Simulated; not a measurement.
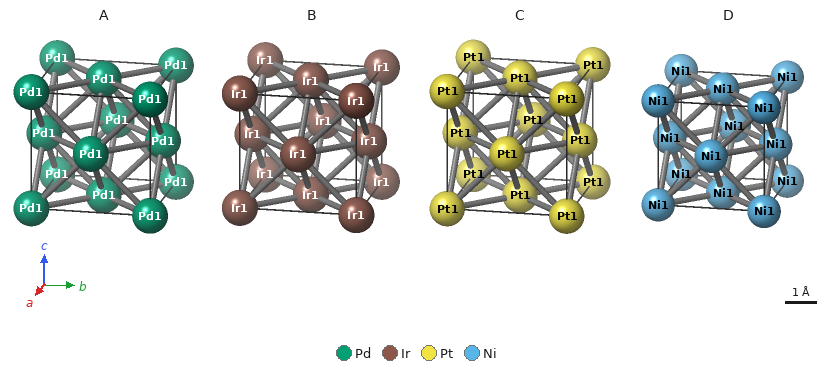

One structure type (space group Fm-3m for the parent) with different elements on its sites, each relaxed in cell and atoms to zero pressure (within 0.1 GPa). A ball-and-stick model of the conventional cell (4 times the calculation's cell), seen from a free direction. Lengths and directions refer to the drawn axes.

The calculation used an electronic-structure code, DFT PBE, scalar-relativistic, plane waves, PAW. (plane-wave cutoff 420 eV; occupations gaussian; smearing width 0.1 eV) The k-mesh is chosen for each cell (18×18×18, 20×20×20). Spin polarisation is switched on in some of the runs only.

### Give the formulas, and rank the crystals by volume per atom, smallest first.

D = Ni (10.9 Å³), B = Ir (14.5 Å³), A = Pd (15.3 Å³), C = Pt (15.6 Å³).

Time and hardware: 4 of the runs behind this (PBE cell relaxation) took 7.8 to 49 s of wall time each, on one thread of various Arm Neoverse and Intel Xeon processors. The hosts were shared, and the program was a development build.
